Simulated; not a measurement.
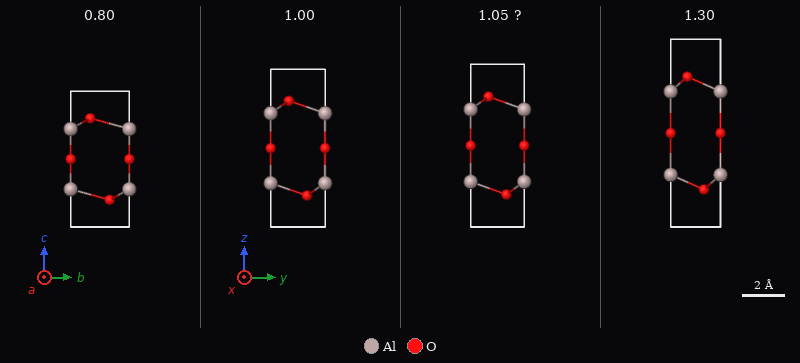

A scan of solid Al2O3 (P-3m1): the ratio of the cell's length along z to its lengths across, counted as 1 for the reference, is changed at fixed volume (a c/a path), with the atoms kept at their fractional coordinates. x, y and z are the Cartesian axes of the input. Style: ball-and-stick. Shown: the cell of the calculation, along the a axis.

All numbers below come from DFT r2SCAN, scalar-relativistic, plane waves, PAW. Settings: plane-wave cutoff 500 eV; k-point mesh 12 × 12 × 4; occupations gaussian; smearing width 0.05 eV; no spin polarisation. Energies (free energies at the smearing named) are counted from the cell as listed in its source, which wasn't relaxed.

```tsv
axial ratio over its reference value	energy change (meV/atom)
0.80	679
0.85	342
0.92	83
0.96	18
1.00	0
1.05	?
1.10	105
1.20	356
1.30	689
```

> Estimate the missing energy from the other rows, and compare with the calculation.

A straight line between the two neighbours gives 52 meV/atom. A cubic through the four nearest rows (0.96, 1.00, 1.10, 1.20) gives, with Lagrange weights, (−0.2790)(18) + (0.8437)(0) + (0.4821)(105) + (−0.0469)(356) = 29 meV/atom. The calculation gives 29 meV/atom, so the cubic is right to the digits shown and the straight line 23 meV/atom too high, as the curve bends upwards here.

The whole profile:

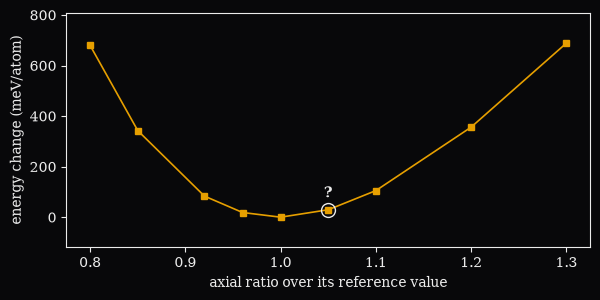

Limits of the set-up: without a dispersion correction the spacing of layers or molecules that only dispersion holds together is unreliable.

Time and hardware: 9 of the runs behind this (r2SCAN single point; inputs of 5 atoms) took 5.3 to 11 s of wall time each (median 7.3 s), on one thread of virtual AMD Turin (Zen 5). Launch command: `dft run input.yaml --threads 1 --pin off --max-ram 2560MiB --backend cpu --events-out ev --progress --plain --runs-dir out`. The hosts were shared, and the program was a development build.
